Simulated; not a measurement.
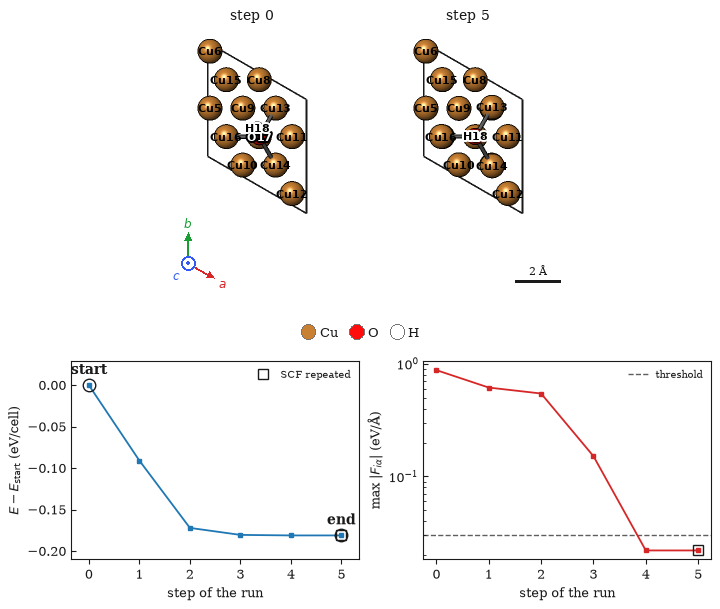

First and last geometry of a constrained relaxation of a slab of composition Cu16HO (cut from the Fm-3m phase), with the history of the run. A ball-and-stick model of the cell of the calculation, outlined in the plane, without the vacuum (origin shifted), seen along the c axis.

Case: OH put at a hollow Cu-Cu-Cu site. The slab is the (1 1 1) face of Cu with OH on it. 8 atoms are held fixed.

Method: DFT PBE, scalar-relativistic, plane waves, PAW. Set-up: plane-wave cutoff 420 eV; k-point mesh 6 × 6 × 1; occupations gaussian; smearing width 0.1 eV; no spin polarisation; dipole correction; atoms relaxed in a fixed cell; force threshold 0.03 eV/Å; at most 70 steps.

> Did the run converge, and what did it change?

It converged. The H atom moves most: 0.42 Å at 63° to the normal (+c side). Largest moves by element: H 0.42 Å, Cu 0.10 Å, O 0.10 Å. The cell stays as it was. Some distances before and after: Cu–Cu 2.567 → 2.493 Å, Cu–Cu 2.567 → 2.640 Å, Cu–Cu 2.543 → 2.473 Å, Cu–Cu 2.542 → 2.606 Å. Bond angles that change, for instance: Cu–O–H 154.4° → 132.6°, Cu–O–H 112.4° → 131.5°, Cu–O–H 122.3° → 131.7°. The energy falls by 0.181 eV per cell of the calculation in 4 accepted moves (5 points after the start). The largest force component left free by the constraints goes from 0.88 to 0.022 eV/Å. 1 step only repeated the SCF at the same geometry.

Limits of the set-up: the cell has an odd number of electrons but was run without spin polarisation; the periodic images lie only 5.1 Å apart, so the values are limited by the cell's size.

Time and hardware: the PBE relaxation behind this (18 atoms in its input) took 9.3 min of wall time on 4 threads of Arm Neoverse V2, with a peak memory of 3.2 GiB. Command: `dft run input.yaml --threads 4 --pin off --max-ram 10240MiB --backend cpu --events-out ev --progress --plain --runs-dir out`. The host was shared, and the program was a development build.
